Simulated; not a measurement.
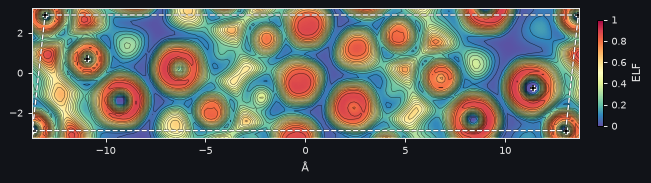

The electron localisation function on a plane through atoms (crosses mark nuclei in the plane).

These are results of DFT PBEsol, scalar-relativistic, plane waves, PAW, not measurements.

Candidates:
A. CrNi2, a = 2.44 Å, b = 3.52 Å, c = 7.32 Å, α = 90.00°, β = 90.00°, γ = 90.00°. Space group Immm; computed without spin polarisation.
B. Sn2Ir, a = 6.06 Å, b = 6.06 Å, c = 6.06 Å, α = 90.00°, β = 90.00°, γ = 90.00°. Space group Fm-3m; computed pressure about 25 GPa in this cell; computed without spin polarisation.
C. ZrBr, a = 3.36 Å, b = 3.36 Å, c = 26.48 Å, α = 90.00°, β = 90.00°, γ = 120.00°. Space group R-3m; computed pressure about 8 GPa in this cell.

### Which system is this?

Candidate C: ZrBr on the (111) plane of the conventional cell, which holds Zr and Br. Zr–Br (2.69 Å): the ELF is about 0.30 at the midpoint. Zr–Zr (3.03 Å): the ELF is about 0.20 at the midpoint (no shared electron pair shows on this line).

Run times: 3 timed runs behind this (inputs of 3 to 4 atoms) needed 19 s to 3.9 min of wall time each, on one thread of Arm Neoverse V2. Of these: PBEsol cell relaxation, 3.9 min. The hosts were shared, so the times are rough. The program was a development build.
